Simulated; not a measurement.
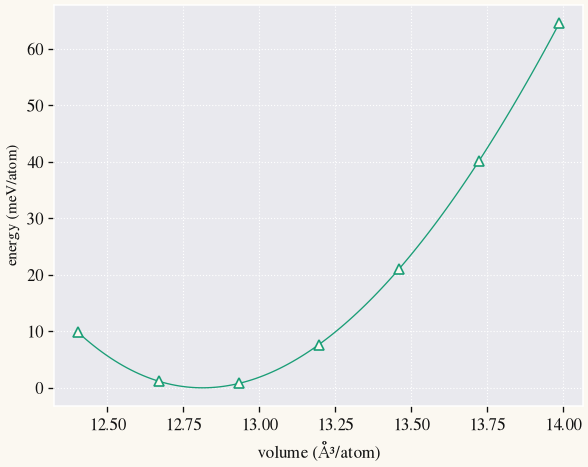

The picture above shows the energy against volume for AlRh, space group Pm-3m (No. 221).

The given structure:
```yaml
crystal:
  lattice:
    - [2.97732, 0.00000, 0.00000]
    - [0.00000, 2.97732, 0.00000]
    - [0.00000, 0.00000, 2.97732]
  atoms:
    - { symbol: Rh, position: [0.50000, 0.50000, 0.50000] }
    - { symbol: Al, position: [0.00000, 0.00000, 0.00000] }
```

How it was computed, with an electronic-structure code: plane-wave DFT, no spin polarisation; energies at scaled volumes of the given cell, shape and fractions fixed, counted from the fit's minimum, third-order Birch-Murnaghan fit. Level: LDA.

- k mesh: 9×9×9
- occupations: Fermi–Dirac
- smearing width: 0.05 eV
- potentials: built-in PAW
- wave cutoff: 420 eV
- density cutoff: 1680 eV

This calculation gives: equilibrium volume 12.81 Å³/atom and bulk modulus 226 GPa.

Now the level changes from LDA to PBEsol. What happens?

The equilibrium volume rises from 12.81 to 13.12 Å³/atom (+2.4 %) and the bulk modulus falls from 226 to 213 GPa (−5.8 %).

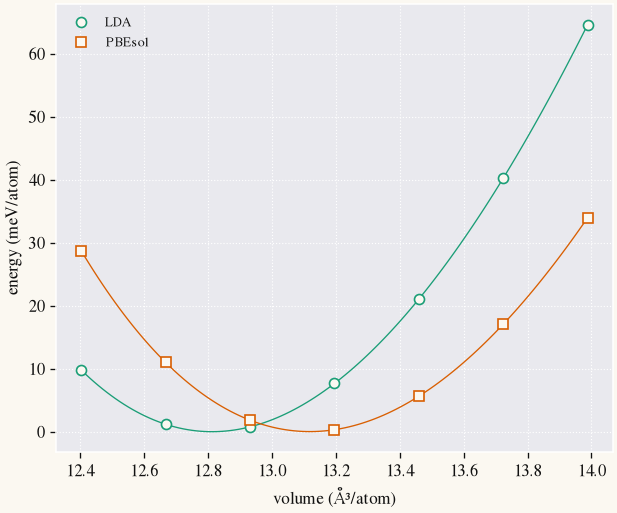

The two results together.

V0 and the bulk modulus come from third-order Birch–Murnaghan fits.

Run times: 16 timed runs behind this (inputs of 2 atoms) took 0.98 to 9.2 s of wall time each (median 1.3 s), on 1 to 2 threads of AMD EPYC 7R43 (Zen 3) or Intel Xeon at 2.3 GHz. Of these: LDA single point (7 runs), 0.98 to 1.7 s each on one thread; LDA equation of state, 9.2 s on one thread. Each time covers all that its run computed. The hosts were shared, and the program was a development build.
